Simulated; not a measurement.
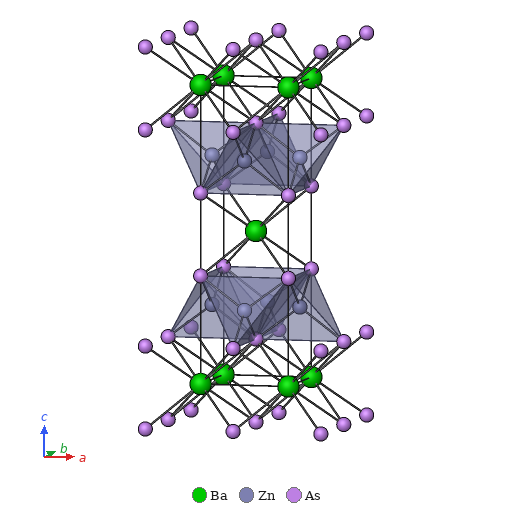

System: BaZn₂As₂, space group I4/mmm (No. 139). The picture shows the conventional cell.

Structure:
```yaml
crystal:
  lattice:
    - [-2.05379, 2.05379, 6.81097]
    - [2.05379, -2.05379, 6.81097]
    - [2.05379, 2.05379, -6.81097]
  atoms:
    - { symbol: Ba, position: [0.00000, 0.00000, 0.00000] }
    - { symbol: Zn, position: [0.75000, 0.25000, 0.50000] }
    - { symbol: Zn, position: [0.25000, 0.75000, 0.50000] }
    - { symbol: As, position: [0.63861, 0.63861, 0.00000] }
    - { symbol: As, position: [0.36139, 0.36139, 0.00000] }
```

How it was computed, with an electronic-structure code: volume and cell lengths of one structure relaxed by several density functionals; plane waves with PAW datasets, Γ-centred k mesh. All runs: no spin polarisation.

occupations Gaussian; smearing width 0.1 eV.

The space group named is that of the starting cell.

Predict the volume by functional. The cases: PBE+D3(BJ); LDA; PBE.

LDA gives 21.37 Å³/atom, PBE+D3(BJ) 22.31 Å³/atom and PBE 23.46 Å³/atom.

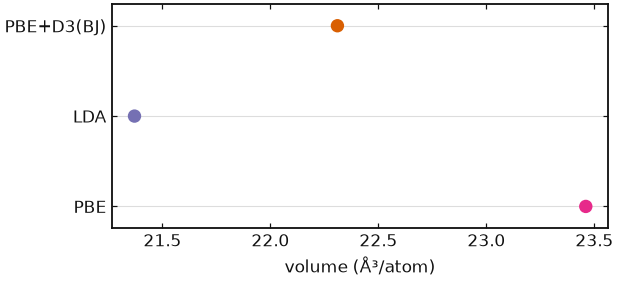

Wall-clock times with 5 atoms in the input, where recorded: PBE cell relaxation, 38 s; PBE+D3(BJ) cell relaxation, 39 s; LDA cell relaxation, 46 s. They ran on 2 threads of AMD EPYC 9B45 (Zen 5). This isn't a like-for-like benchmark. The hosts were shared, so the times are rough. The program was a development build.
